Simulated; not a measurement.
## A series of single points on MoTe2

System: MoTe2 (3 atoms in the cell).
Method: DFT LDA, scalar-relativistic, plane waves, PAW, no spin polarisation.

The 5 runs differ only in the geometry, by a shift of atoms along one path in a fixed cell. The shift s is measured from run 3: Mo3 moves along the Cartesian direction (0.00, 1.00, 0.00). The structure derives from a Materials Project entry.

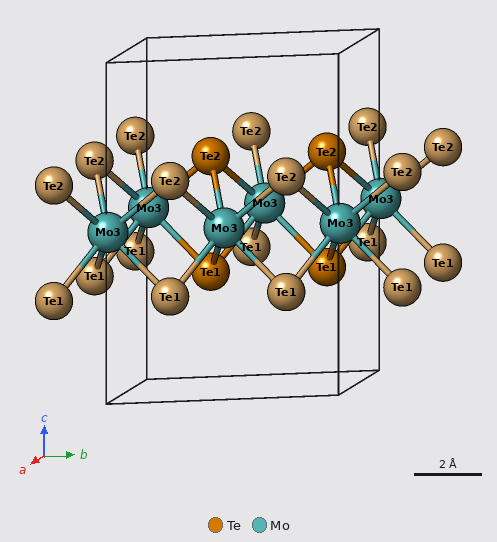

Figure 1. The structure of run 3 (ball-and-stick view of the 1 × 2 repeat of the cell, with the vacuum cut short, seen slightly off an axis; neighbours outside the cell are drawn fainter; atoms are numbered from 1 in the order of the input).

## Input of run 3
```yaml
crystal:
  lattice:
    - [3.560232814, 0.0, 0.0]
    - [-1.780116407, 3.0832520603, 0.0]
    - [0.0, 0.0, 17.52405782]
  atoms:
    - { symbol: Te, position: [0.3333333333, 0.6666666667, 0.89785545] }
    - { symbol: Te, position: [0.3333333333, 0.6666666667, 0.10214455] }
    - { symbol: Mo, position: [-0.0421320761, 0.0, 0.0] }
basis:
  ecutwfc: 420
kpoints:
  mp_grid: { grid: [12, 12, 2] }
hamiltonian:
  xc: lda
scf:
  occupations: { method: gaussian, width: 0.05 }
output:
  forces: true
  stress: true
  eigenvalues: true
```

Command:
```bash
dft run input.yaml --threads 1 --pin off --max-ram 2560MiB --backend cpu --events-out ev --progress --plain --runs-dir out
```

Run 4 differs from it as follows:
```diff
-    - { symbol: Mo, position: [-0.0421320761, 0.0, 0.0] }
+    - { symbol: Mo, position: [-0.0178071106, 0.048649931, 0.0] }
```

## Results, with one run withheld

```csv
run,shift s of Mo3 (Å),"free energy per atom, from the lowest run given (meV)",pressure (GPa),gap on the mesh (eV),force along the path (eV/Å)
1,−0.3000,191.43,−0.40,0.61,3.460
2,−0.1500,53.35,−1.17,0.93,1.980
3,0.0000,0.00,−1.50,1.04,0.106
4,0.1500,?,?,?,?
5,0.3000,198.91,−0.31,0.60,−4.142
```

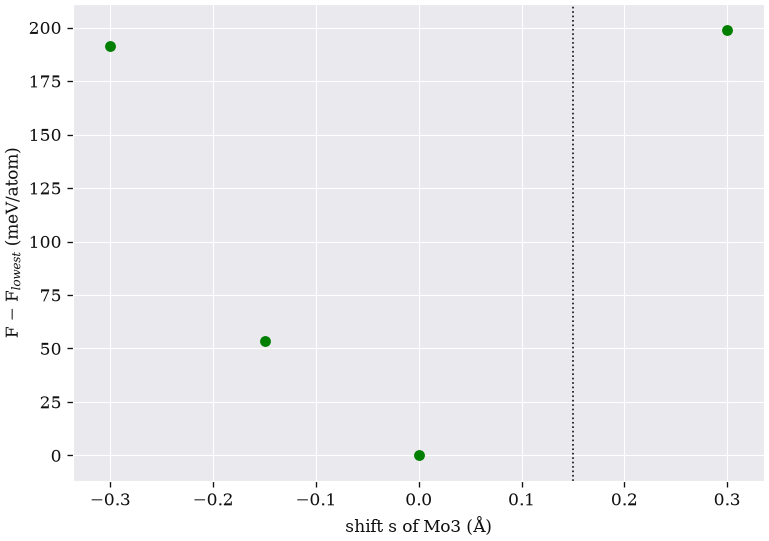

Figure 2. Free energy per atom of the runs given; the dotted line marks run 4.

What should run 4 give?

A quadratic polynomial in the coordinate, fitted to the 4 runs given, misses them by at most 3.74 meV per atom. With x = s + 0.0375, it reads F = 5.4671 − 151.34 x + 2142.6 x² (meV per atom). At run 4 it gives 52.42 meV per atom, and the run itself gives 46.18. The slope of the fit gives a force −dF/ds of −1.956 eV/Å along the path (summed over the atoms that move), and the printed forces give −1.975 eV/Å. The fit has its minimum at s = −0.0022 Å. The gap on the mesh lies between 0.60 eV (run 5) and 1.04 eV (run 3); run 4 has 0.95 eV. These are gaps of this functional on this mesh, which can miss the band edges; they aren't the measured gap.

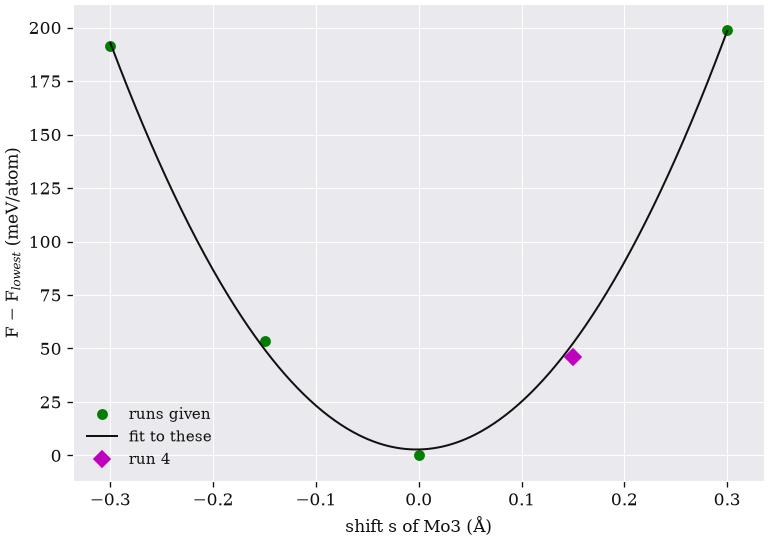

Figure 3. The fit and the withheld run.

## Output, shortened to warnings, some set-up lines, iterations and results (run 4)
```
Basis set: ecut = 420 eV, 3701 PW (Γ)
Symmetry: 2 space group operations
k-points: 148 of 288 (time reversal used)
Initial density: superposition of atomic densities (neutral atoms: chi_scale 0, normalization atom), corrected by the library's trained network
[...]
SCF iter   1: F=—  HF=-18497.617899 eV  |F-HF|=—  |Δ(HF+E_count)|=         —  Δρ=4.52e-3  dr2=1.66e-2  ethr=1.77e-3  ⟨swp⟩=9.5  Hψ=21285  notcnv=0
SCF iter   2: F=—  HF=-18497.615627 eV  |F-HF|=—  |Δ(HF+E_count)|=   2.27e-3  Δρ=2.28e-3  dr2=5.59e-3  ethr=3.61e-5  ⟨swp⟩=2.4  Hψ=7694  notcnv=0  defer=66
SCF iter   3: F=—  HF=-18497.617194 eV  |F-HF|=—  |Δ(HF+E_count)|=   1.57e-3  Δρ=1.58e-3  dr2=1.49e-2  ethr=1.21e-5  ⟨swp⟩=3.0  Hψ=8479  notcnv=0  recentre
SCF iter   4: F=—  HF=-18497.615568 eV  |F-HF|=—  |Δ(HF+E_count)|=   1.63e-3  Δρ=2.29e-4  dr2=1.19e-4  ethr=1.21e-5  ⟨swp⟩=2.0  Hψ=4981  notcnv=0
SCF iter   5: F=—  HF=-18497.615585 eV  |F-HF|=—  |Δ(HF+E_count)|=   1.71e-5  Δρ=5.49e-5  dr2=8.94e-6  ethr=2.58e-7  ⟨swp⟩=3.0  Hψ=8415  notcnv=0
SCF iter   6: F=—  HF=-18497.615615 eV  |F-HF|=—  |Δ(HF+E_count)|=   2.97e-5  Δρ=2.17e-5  dr2=1.82e-6  ethr=1.94e-8  ⟨swp⟩=2.5  Hψ=6402  notcnv=0
SCF iter   7: F=—  HF=-18497.615616 eV  |F-HF|=—  |Δ(HF+E_count)|=   1.46e-6  Δρ=6.13e-6  dr2=1.50e-7  ethr=3.95e-9  ⟨swp⟩=2.4  Hψ=5161  notcnv=0
SCF iter   8: F=-18497.615616 eV  HF=-18497.615616 eV  |F-HF|=2.18e-10  |Δ(HF+E_count)|=   8.88e-8  Δρ=1.82e-6  dr2=1.21e-8  ethr=2.17e-10  ⟨swp⟩=6.6  Hψ=16328  notcnv=0
SCF 1 converged in 8 iterations: F = -18497.615616 eV  dr2 = 1.21e-8
SCF converged after 8 iterations
Free energy (F): -18497.615616 eV
Harris-Foulkes:  -18497.615616 eV  (|F-HF|=2.18e-10)
Internal energy: -18497.615616 eV  (E = F + TS)
E sigma→0 (E₀):  -18497.615616 eV
Fermi energy:    2.112345 eV
--- Per-component energies (eV) ---
  E_band       = -1062.916547
  E_kinetic    = 806.477025
  E_local      = -27289.577500  (includes V_loc(G=0)·N_el)
  E_nonlocal   = -460.112262
  E_hartree    = 13616.406629
  E_xc         = -430.140655
  E_vxc        = -438.434889  (∫ρ·V_xc dr)
  E_paw        = -12110.599077  (= ΣΔE_a)
  E_vpaw       = -914.066864  (= ΣTr[D̂ρ^β])
  E_aug_tail   = -0.000371  (compensation charges beyond the density's cutoff)
  E_ewald      = 7368.100456
  E_core_change = 1.830139  (= ΣΔE_core)
  E_smearing   = -0.000000  (= −TS)
  E_closure    = 0.000000  (closes the sum)
  Σ components = -18497.615616   (vs F -18497.615616, Δ=0.00e0)
--- Forces (eV/Å), atoms counted from 1 ---
  atom   1  Te    -0.88122437     0.98769925     0.09598290
  atom   2  Te    -0.88122437     0.98769925    -0.09598290
  atom   3  Mo     1.76245685    -1.97541460     0.00000000
  max |Σ_I F_I| component: 1.61e-5 eV/Å
--- Stress (GPa, compression-positive) ---
       -2.517084       0.810764       0.000000
        0.810764      -0.966784       0.000000
        0.000000       0.000000      -0.286553
  P = ⅓ Tr σ = -1.2568 GPa (-12.568 kbar)
```

Time and hardware: 5 timed runs behind this (LDA single point; inputs of 3 atoms) took 67 to 84 s of wall time each (median 71 s), on one thread of AMD EPYC (Zen 3). The hosts were shared with other jobs. The program was a development build.
